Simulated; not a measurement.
## Single-point calculation, with input and output: FeCo₃ (part 2 of 2)

FeCo₃ (Pm-3m, 8 atoms in the cell); DFT r2SCAN, scalar-relativistic, plane waves, PAW, spin-polarised; cutoff 500 eV, 12×12×6 k-mesh, Gaussian smearing of 0.1 eV, collinear spins. The structure derives from a Materials Project entry. It belongs to a series of runs on one base structure; here: antiferromagnetic, doubled cell, propagation vector (0, 1/2, 1/2).

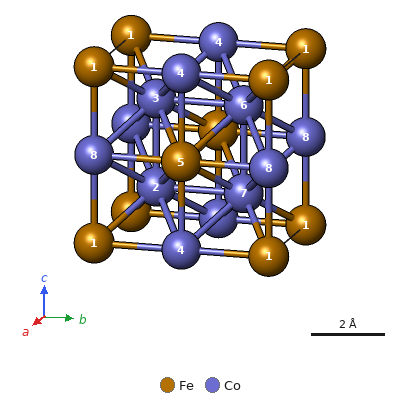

The structure as given in the input (ball-and-stick view of the reduced cell, seen slightly off an axis; atoms are numbered from 1 in the order of the input). An atom can appear more than once, as a periodic image.

## Output, continued
```
--- Per-component energies (eV) ---
  E_band       = -2099.022293
  E_kinetic    = 3420.598044
  E_local      = -21239.680214  (includes V_loc(G=0)·N_el)
  E_nonlocal   = 3184.160211
  E_hartree    = 8912.401362
  E_xc         = -1171.696996
  E_vxc        = -1714.611028  (∫ρ·V_xc dr)
  E_paw        = -11900.181091  (= ΣΔE_a)
  E_vpaw       = -3686.567644  (= ΣTr[D̂ρ^β])
  E_aug_tail   = 0.000757  (compensation charges beyond the density's cutoff)
  E_vtau       = 112.276095  (kinetic-family band-sum trace: ∫τ·v_τ [+ j·A + Jᵃ·Aᵃ] dr)
  E_ewald      = -20962.094347
  E_core_change = -2.350187  (= ΣΔE_core)
  E_smearing   = -0.043855  (= −TS)
  E_closure    = -0.000000  (closes the sum)
  Σ components = -39758.886316   (vs F -39758.886316, Δ=0.00e0)
--- Forces (eV/Å), atoms counted from 1 ---
  atom   1  Fe     0.00000000     0.31977305     0.31977305
  atom   2  Co     0.00000000    -0.13211305     0.32544267
  atom   3  Co     0.00000000     0.32544267    -0.13211305
  atom   4  Co     0.00000000    -0.51309900    -0.51309900
  atom   5  Fe     0.00000000     0.31977305     0.31977305
  atom   6  Co     0.00000000    -0.13211305     0.32544267
  atom   7  Co     0.00000000     0.32544267    -0.13211305
  atom   8  Co     0.00000000    -0.51309900    -0.51309900
  max |Σ_I F_I| component: 7.34e-6 eV/Å
--- Stress (GPa, compression-positive) ---
       -5.706567       0.000000      -0.000000
        0.000000       2.191580       0.274041
       -0.000000       0.274041       2.191580
  P = ⅓ Tr σ = -0.4411 GPa (-4.411 kbar)
--- Band table (eV; the first three rows and the last of 350) ---
  k-point 0 ↑: bands = ["-81.5201", "-81.3139", "-81.2983", "-78.7731", "-78.7479", "-78.7421", "-74.2601", "-69.8651", "-43.4114", "-43.3539", "-43.2653", "-43.2014", "-43.1847", "-43.1370", "-43.1287", "-43.0689", "-42.9327", "-40.6814", "-40.6798", "-40.6792", "-40.6182", "-40.6118", "-40.5752", "-40.5545", "-40.5223", "-40.4847", "-38.9942", "-38.9037", "-38.9032", "-34.6269", "-34.5661", "-34.5540", "8.9938", "13.1015", "13.1428", "13.3867", "13.4931", "13.7997", "13.9276", "13.9509", "14.0322", "14.1109", "14.5753", "14.9932", "15.2407", "15.3543", "15.3663", "15.4944", "15.5345", "15.9161", "15.9725", "15.9899", "16.1802", "16.3419", "16.4905", "16.8191", "17.0890", "17.2988", "17.3046", "17.6810", "17.7613", "18.0199", "18.0873", "18.4688", "18.5958", "19.0320", "19.3348", "19.3598", "19.5083", "19.6226", "19.8697", "20.0780", "20.1049", "20.6478", "20.8149", "20.9043", "20.9212", "20.9540", "21.1365", "21.3688", "28.8614", "28.8671", "28.9722", "30.6511", "30.8051", "30.8898", "31.0518", "32.0978", "32.1008", "32.2281", "32.6749", "33.6127", "33.6157", "33.6380", "34.0837", "34.1005"]
  k-point 1 ↑: bands = ["-81.5201", "-81.3128", "-81.2993", "-78.7719", "-78.7501", "-78.7411", "-74.2601", "-69.8651", "-43.4113", "-43.3539", "-43.2627", "-43.2010", "-43.1859", "-43.1373", "-43.1284", "-43.0607", "-42.9425", "-40.6823", "-40.6777", "-40.6661", "-40.6206", "-40.6099", "-40.5768", "-40.5536", "-40.5247", "-40.4941", "-38.9959", "-38.9037", "-38.9032", "-34.6273", "-34.5661", "-34.5540", "9.1856", "12.9109", "13.1519", "13.2261", "13.4507", "13.7685", "13.8400", "13.9839", "14.0593", "14.2848", "14.8544", "15.0115", "15.1925", "15.2061", "15.2921", "15.3499", "15.7193", "15.9563", "15.9661", "16.0148", "16.0750", "16.4502", "16.5433", "16.9114", "17.0600", "17.3319", "17.3750", "17.6500", "17.8122", "17.8912", "18.0075", "18.3493", "18.5067", "18.9715", "18.9742", "19.3585", "19.3679", "19.4550", "19.6711", "20.0450", "20.1040", "20.2079", "20.6219", "20.7380", "21.0663", "21.6170", "21.7430", "22.1875", "28.7113", "28.8676", "29.4378", "29.5399", "30.9417", "30.9421", "31.0046", "32.1912", "32.3013", "32.4571", "33.0913", "33.3325", "33.6488", "33.7256", "33.7800", "34.0671"]
  k-point 2 ↑: bands = ["-81.5200", "-81.3100", "-81.3022", "-78.7689", "-78.7544", "-78.7400", "-74.2601", "-69.8651", "-43.4111", "-43.3540", "-43.2575", "-43.1997", "-43.1887", "-43.1380", "-43.1280", "-43.0376", "-42.9690", "-40.6802", "-40.6742", "-40.6361", "-40.6256", "-40.6043", "-40.5804", "-40.5520", "-40.5419", "-40.5084", "-38.9992", "-38.9037", "-38.9032", "-34.6282", "-34.5662", "-34.5540", "9.7471", "11.7605", "13.1862", "13.3610", "13.5995", "13.9033", "13.9316", "14.1247", "14.2050", "14.4041", "14.8627", "15.0056", "15.0072", "15.0233", "15.2847", "15.3682", "15.9156", "15.9352", "16.0345", "16.0435", "16.1028", "16.5628", "16.6328", "16.9951", "17.0686", "17.2250", "17.3822", "17.4597", "17.5702", "17.8894", "18.0054", "18.0772", "18.2576", "18.5621", "18.6316", "19.2500", "19.3457", "19.3846", "19.5839", "19.8858", "19.9931", "20.0996", "20.3342", "20.7970", "21.0989", "21.8420", "23.1784", "24.0702", "26.7188", "28.6708", "29.6496", "30.3058", "30.9160", "31.0424", "31.3303", "31.3571", "32.3690", "32.5546", "32.6652", "32.8964", "33.4376", "33.5742", "35.0442", "35.4595"]
  k-point 174 ↓: bands = ["-81.5193", "-81.3143", "-81.2981", "-78.7660", "-78.7491", "-78.7479", "-74.2600", "-69.8650", "-43.4232", "-43.3543", "-43.2518", "-43.2105", "-43.1899", "-43.1304", "-43.1239", "-43.0702", "-42.9321", "-40.7027", "-40.6999", "-40.6616", "-40.6335", "-40.5925", "-40.5858", "-40.5427", "-40.5145", "-40.4865", "-38.9934", "-38.9060", "-38.9047", "-34.6261", "-34.5712", "-34.5560", "12.8012", "12.9094", "13.0266", "13.0921", "13.9264", "14.0421", "14.3862", "14.5011", "14.6253", "14.7358", "14.8319", "14.8832", "15.0264", "15.3609", "15.4082", "15.5102", "15.6012", "15.6183", "15.7924", "15.9555", "16.1811", "16.1991", "16.2681", "16.4011", "16.6735", "16.8561", "16.9694", "16.9801", "17.4989", "17.5751", "17.7568", "17.8055", "18.1957", "18.6419", "18.6964", "18.7208", "18.8216", "19.2540", "19.4646", "19.5559", "19.6301", "19.7351", "19.8188", "20.2920", "22.2843", "22.4061", "22.7765", "22.9052", "25.3703", "25.4837", "25.9559", "26.0994", "30.0473", "30.2336", "30.4145", "30.4307", "34.9066", "34.9340", "35.0050", "35.1312", "36.0469", "36.2655", "36.5921", "36.7572"]
--- Löwdin populations: 8 sites ---
  site symbol       q [e]    m [muB]
     0     Fe     15.6684     2.9783
     1     Co     16.7834     1.6118
     2     Co     16.7834     1.6118
     3     Co     16.7557     1.7477
     4     Fe     15.6684    -2.9783
     5     Co     16.7834    -1.6118
     6     Co     16.7834    -1.6118
     7     Co     16.7557    -1.7477
  spilling = 0.015060 (of n_electrons = 134.000000)
```

## File populations.tsv
```
# site	symbol	l	j	q_up	q_dn
# orbitals = lowdin
# n_electrons = 134.000000
# spilling = 0.015060
0	Fe	0_3S	-	0.993219	0.993618
0	Fe	0_4S	-	0.518443	0.477682
0	Fe	1_3P	-	2.998533	2.998602
0	Fe	2_3D	-	4.813157	1.875154
1	Co	0_3S	-	0.993578	0.993852
1	Co	0_4S	-	0.500143	0.492029
1	Co	1_3P	-	2.998718	2.998741
1	Co	2_3D	-	4.705169	3.101203
2	Co	0_3S	-	0.993578	0.993852
2	Co	0_4S	-	0.500143	0.492029
2	Co	1_3P	-	2.998718	2.998741
2	Co	2_3D	-	4.705169	3.101203
3	Co	0_3S	-	0.993558	0.993820
3	Co	0_4S	-	0.504803	0.488622
3	Co	1_3P	-	2.998663	2.998722
3	Co	2_3D	-	4.754696	3.022814
4	Fe	0_3S	-	0.993618	0.993219
4	Fe	0_4S	-	0.477682	0.518443
4	Fe	1_3P	-	2.998602	2.998533
4	Fe	2_3D	-	1.875154	4.813157
5	Co	0_3S	-	0.993852	0.993578
5	Co	0_4S	-	0.492029	0.500143
5	Co	1_3P	-	2.998741	2.998718
5	Co	2_3D	-	3.101203	4.705169
6	Co	0_3S	-	0.993852	0.993578
6	Co	0_4S	-	0.492029	0.500143
6	Co	1_3P	-	2.998741	2.998718
6	Co	2_3D	-	3.101203	4.705169
7	Co	0_3S	-	0.993820	0.993558
7	Co	0_4S	-	0.488622	0.504803
7	Co	1_3P	-	2.998722	2.998663
7	Co	2_3D	-	3.022814	4.754696
```

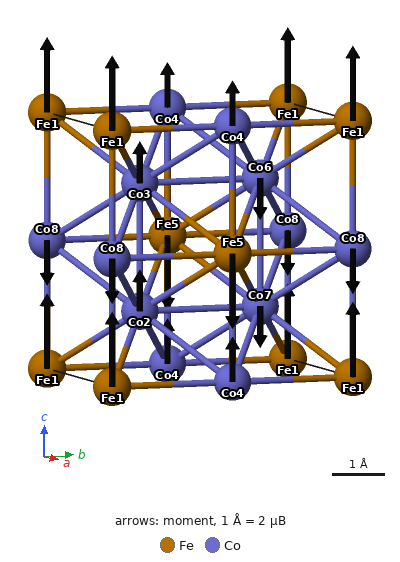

Magnetic moments of the sites as black arrows (ball-and-stick view of the reduced cell, seen slightly off an axis; atoms are numbered from 1 in the order of the input); small moments hardly show. The run is collinear, so the axis drawn is arbitrary. Site moments: Fe5 (−2.94 μB); Fe1 (2.94 μB); Co8 (−1.77 μB); Co4 (1.77 μB); Co2 (1.64 μB); Co6 (−1.64 μB); Co3 (1.64 μB), among others. They are counted near the atoms and needn't add up to the moment of the cell.

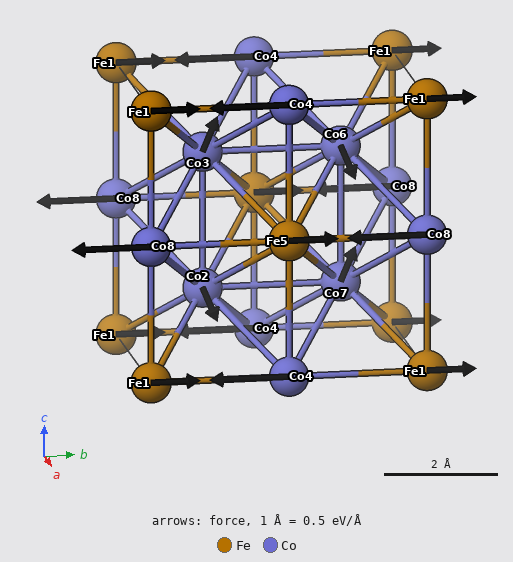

Forces on the atoms as black arrows (ball-and-stick view of the reduced cell, seen slightly off an axis; atoms are numbered from 1 in the order of the input). The largest act on Co4, Co8 (0.73 eV/Å); Fe1, Fe5 (0.45 eV/Å); Co2, Co3, Co6, Co7 (0.35 eV/Å). The geometry is not a stationary point of this energy.

This output came from the following input.

## Input file
```yaml
crystal:
  lattice:
    - [3.53570262, 0.0, 0.0]
    - [0.0, 3.53570262, 3.53570262]
    - [0.0, 0.0, 7.07140524]
  atoms:
    - { symbol: Fe, position: [0.0, 0.0, 0.0], spin: 4.0 }
    - { symbol: Co, position: [0.5, 0.5, 0.75], spin: 3.0 }
    - { symbol: Co, position: [0.5, 0.0, 0.25], spin: 3.0 }
    - { symbol: Co, position: [0.0, 0.5, 0.0], spin: 3.0 }
    - { symbol: Fe, position: [0.0, 0.0, 0.5], spin: -4.0 }
    - { symbol: Co, position: [0.5, 0.5, 0.25], spin: -3.0 }
    - { symbol: Co, position: [0.5, 0.0, 0.75], spin: -3.0 }
    - { symbol: Co, position: [0.0, 0.5, 0.5], spin: -3.0 }
basis:
  ecutwfc: 500
kpoints:
  mp_grid: { grid: [12, 12, 6] }
hamiltonian:
  xc: r2scan
scf:
  occupations: { method: gaussian, width: 0.1 }
  lower_state_search: "off"
output:
  forces: true
  stress: true
  eigenvalues: true
  populations: true
magnetization:
  spin_polarized: true
```

Command:
```bash
dft run input.yaml --threads 1 --pin off --max-ram 2560MiB --backend cpu --events-out ev --progress --plain --runs-dir out
```

## Key numbers

```tsv
quantity	value
outcome	converged
space group (tolerance 0.01 Å)	Pm-3m (221)
electrons treated	134
free energy	−39758.8863 eV
Fermi energy	18.725 eV
gap on the k-point mesh	none (metallic)
net moment of the cell	0.00 μB
integrated absolute moment	16.62 μB
pressure	−0.44 GPa
largest force (length of the vector)	0.726 eV/Å
hardware	1 thread of Intel Xeon (Granite Rapids), 192 GiB of memory available, shared host
wall time	6.5 min
peak memory	2 GiB
```

## Notes

The electronic state found may not be the lowest one. Warnings of the run: no lower state was ruled out.
